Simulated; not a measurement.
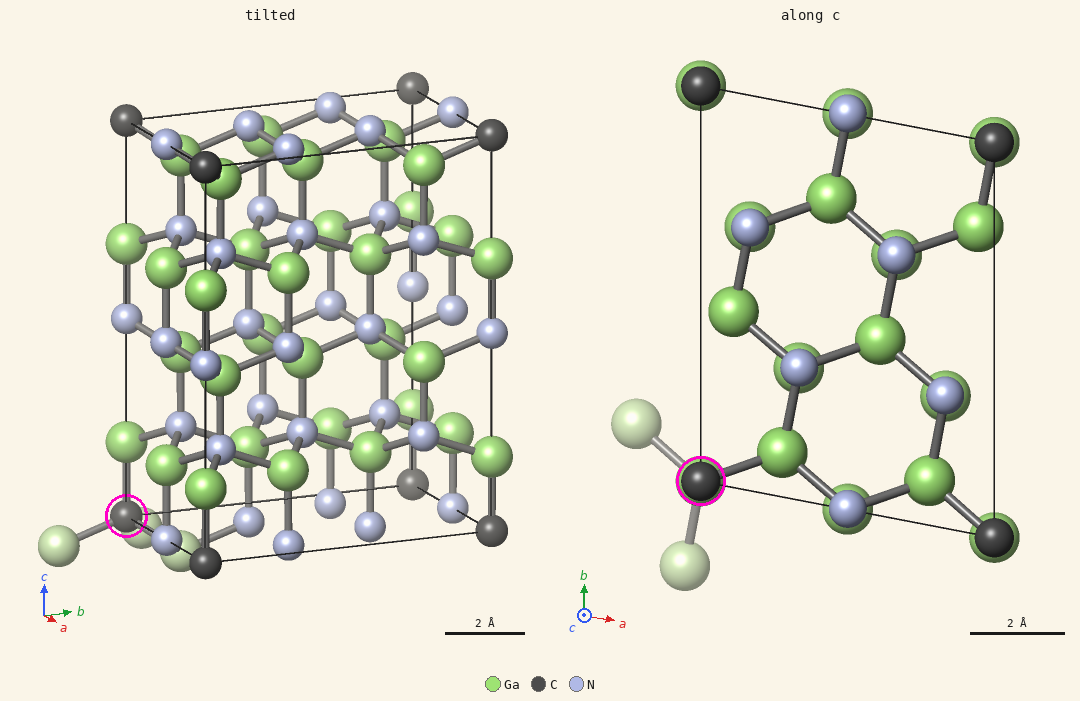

The image is a ball-and-stick drawing of a crystal, viewed slightly off an axis and along the c axis. The cell (the run's own, in a reduced setting) is drawn as a box. The neighbours of the ringed atom that lie outside the box are added in fainter colours.

Edges and angles: a = 6.36 Å, b = 8.41 Å, c = 10.33 Å, α = 90.00°, β = 90.00°, γ = 100.89°.

The composition is Ga$_{24}$CN$_{23}$.

**How many neighbours does N have, and of what kind?**

Each N has four Ga in a tetrahedral arrangement at about 1.9 Å.

**What sits at the ringed site, and what is around it?**

It is the only carbon atom in the cell, bonded to four Ga in a tetrahedral arrangement at about 1.9 Å.

**How far does the bonding extend?**

The bonds build a three-dimensional framework.

Starting structure: a structure as deposited in the Crystallography Open Database, repeated into a supercell with a point defect put in. The atoms were relaxed in a fixed cell with the program, DFT, PBE, plane-wave PAW, scalar-relativistic, frozen cores.

At this level of theory the cell isn't at rest (compressed, at 8 GPa), so its distances can differ from those at equilibrium, the more so the softer the solid.

Time and hardware: the run behind this (48 atoms in its input) took 28 min (wall time) on 4 threads of AMD EPYC 9R14 (Zen 4), with a peak memory of 6.3 GiB. The command was `dft run input.yaml --threads 4 --pin off --max-ram 8192MiB --backend cpu --events-out ev --progress --plain --runs-dir out`. The host was shared, so the time is rough. The program was a development build.
